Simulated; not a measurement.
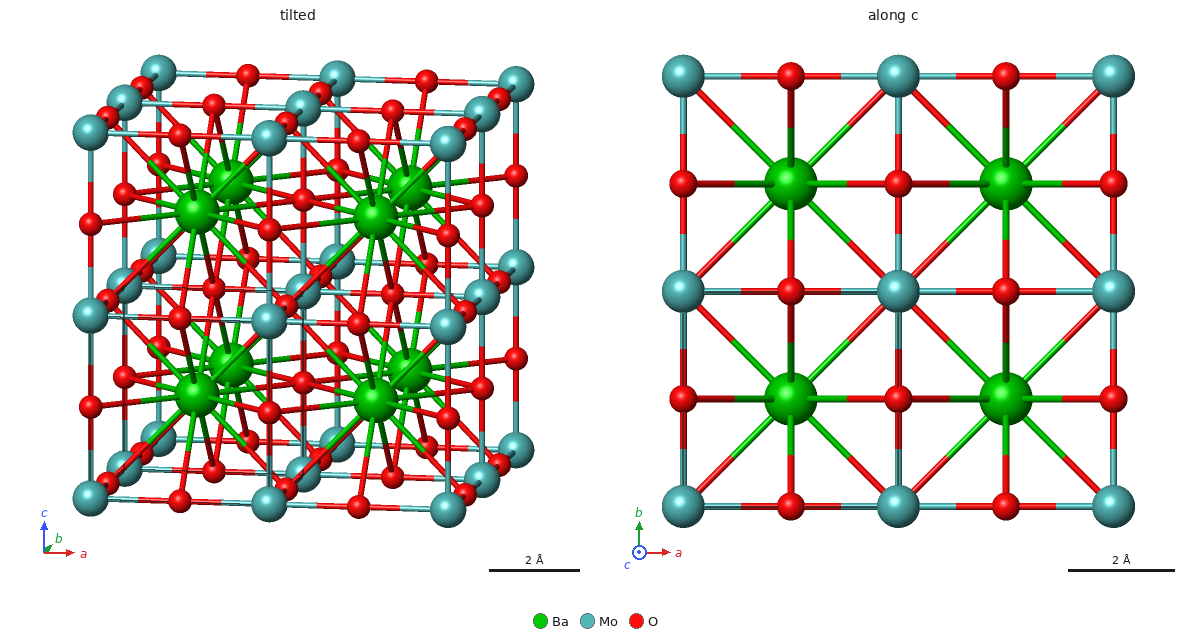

An orthographic ball-and-stick view of the structure, slightly off an axis and along the c axis. The solid frame is a single unit cell within a 2×2×2 block. Cell: a = 4.060 Å, b = 4.060 Å, c = 4.141 Å, α = 90.00°, β = 90.00°, γ = 90.00°.

Explain the picture.

- The solid is BaMoO3.
- Strictly the space group is P4/mmm (No. 123, within 0.01 Å). It is a distorted form of a primitive cubic structure, space group Pm-3m (No. 221) within 0.25 Å: cubic perovskite.
- Cell content 1 Ba, 1 Mo, 3 O; Z = 1.
- Ba bonds to twelve O in a cuboctahedral arrangement at about 2.9 Å. Each Mo atom is coordinated by six O in an octahedral arrangement at about 2.0 Å. Each O atom is coordinated by four Ba and two Mo in a distorted octahedral arrangement (about 2.9 Å to Ba, 2.0 Å to Mo).
- The bonds build a three-dimensional framework.

The cell started as a structure listed in the Materials Project. The cell was then strained or its atoms displaced on purpose. It went into a calculation with the program.

Cost: the PBE single point behind this (5 atoms in its input) took 20 s of wall time on one thread of Intel Xeon Platinum 8259CL (Skylake/Cascade Lake), with a peak memory of 0.58 GiB. The host was shared, so the time is rough. The program was a development build.
